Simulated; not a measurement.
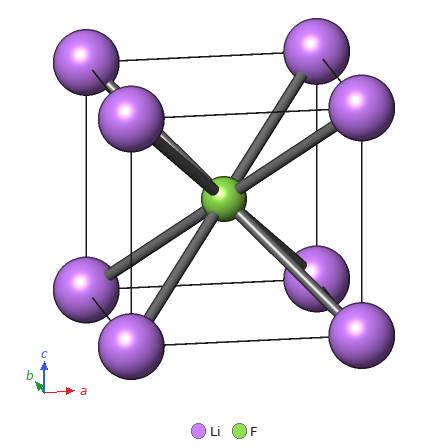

System: LiF, space group Pm-3m (No. 221). The picture shows the cell.

Starting cell:
```xyz
2
Lattice="2.5595 0.0000 0.0000 0.0000 2.5595 0.0000 0.0000 0.0000 2.5595" Properties=species:S:1:pos:R:3 pbc="T T T"
Li    0.0000    0.0000    0.0000
F     1.2798    1.2798    1.2798
```

Calculation: biaxial strain in the xy plane and strain along z of a crystal, fractional coordinates fixed, by plane-wave density functional theory with PAW datasets, free energies less that of the undisturbed cell, pressure positive in compression. Level: r2SCAN, no spin polarisation.

wave cutoff 500 eV; k mesh 10×10×10; occupations Gaussian; smearing width 0.05 eV; k shift (0, 0, 0) (mesh steps); start as given.

Describe the result: the map of the energy change and pressure over strain zz and strain xx = yy. The grid: strain zz −0.08, −0.04, 0, 0.04, 0.08 ; strain xx = yy −0.08, −0.04, 0, 0.04, 0.08.

At the origin the energy is lower than all eight neighbouring grid points, so a minimum lies at or close to the given structure. The energy change is least, 0 meV/atom, at strain zz of 0 and strain xx = yy of 0, and largest, 148 meV/atom, at strain zz of −0.08 and strain xx = yy of 0.08. Near the origin the softest direction lies along strain zz, turned by about 16° so that strain xx = yy takes the same sign; the curvature across the valley is 2.0 times that along it. The pressure is least, −11.86 GPa, at strain zz of 0.08 and strain xx = yy of 0.08, and largest, 23.67 GPa, at strain zz of −0.08 and strain xx = yy of −0.08.

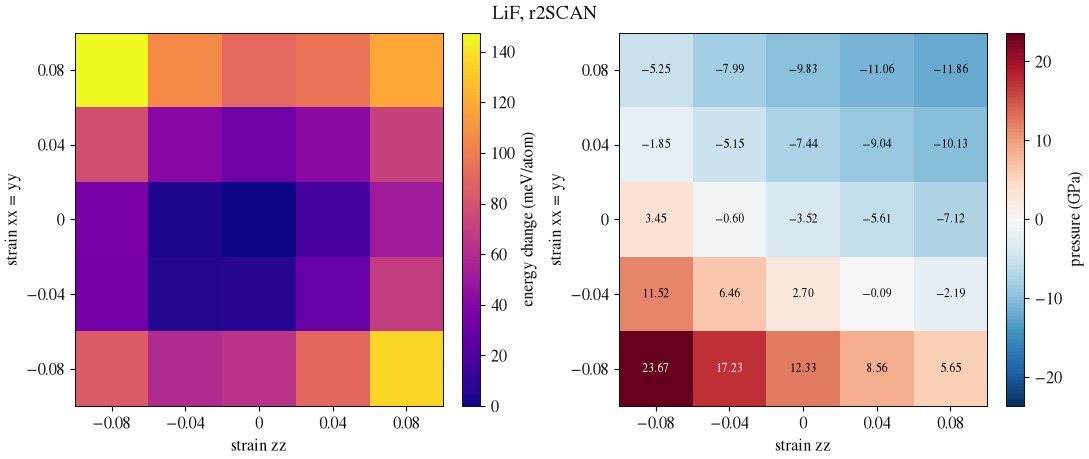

Note: reference crystal is not relaxed.

Time and hardware: 25 of the runs behind this (r2SCAN single point; inputs of 2 atoms) took 0.77 to 1.8 s of wall time each (median 1.4 s), on one thread (processor not recorded). Launch command: `dft run input.yaml --threads 1 --pin off --max-ram 1228MiB --backend cpu --events-out ev --progress --plain --runs-dir out`. The program was a development build.
